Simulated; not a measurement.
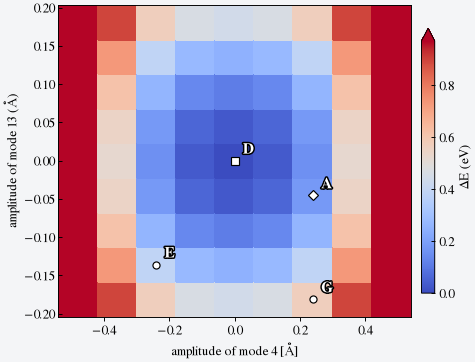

Cu2O (Pn-3m, No. 224; 6 atoms in the cell). 
- The energy is mapped over two normal modes frozen in (zone-centre modes of the 6-atom cell of this scan).
- Coordinates scanned: (1) amplitude of mode 4 (65 cm⁻¹), largest displacement; (2) amplitude of mode 13 (482 cm⁻¹), largest displacement.
- Nothing is relaxed (the cell and all other modes fixed).
- The scan uses a 9 × 9 grid; 41 points were computed and 40 follow by symmetry.
- Points are written as (first, second).
- Energies: eV per cell, counted from the lowest grid point.
- The band gap closes in part of the range.
- Level of theory: DFT PBE+U, scalar-relativistic, plane waves, PAW. Settings: cutoff 520 eV, k-mesh 6×6×6, gaussian smearing 0.05 eV, U_eff Cu 4 eV, no spin polarisation.

In the figure: one coloured cell a grid point, one colour for all values above the top of the scale, lettered points.

> What kind of point is each of D, E: minimum, saddle, maximum or slope?

D: minimum; E: on a slope. (In these two coordinates alone; a stationary point may lie a little off the grid point.)

> Rank the lettered points by energy, lowest first.

D (0.00 eV), A (0.18 eV), E (0.39 eV), G (0.57 eV).

PAW datasets: the set soft_1.

The run behind this (6 atoms in its input) took 22 min (wall time) on 4 threads of Arm Neoverse N1. Launch command: `dft run input.yaml --threads 4 --pin off --max-ram 8192MiB --backend cpu --events-out ev --progress --plain --runs-dir out`. The host was shared, and the program was a development build.
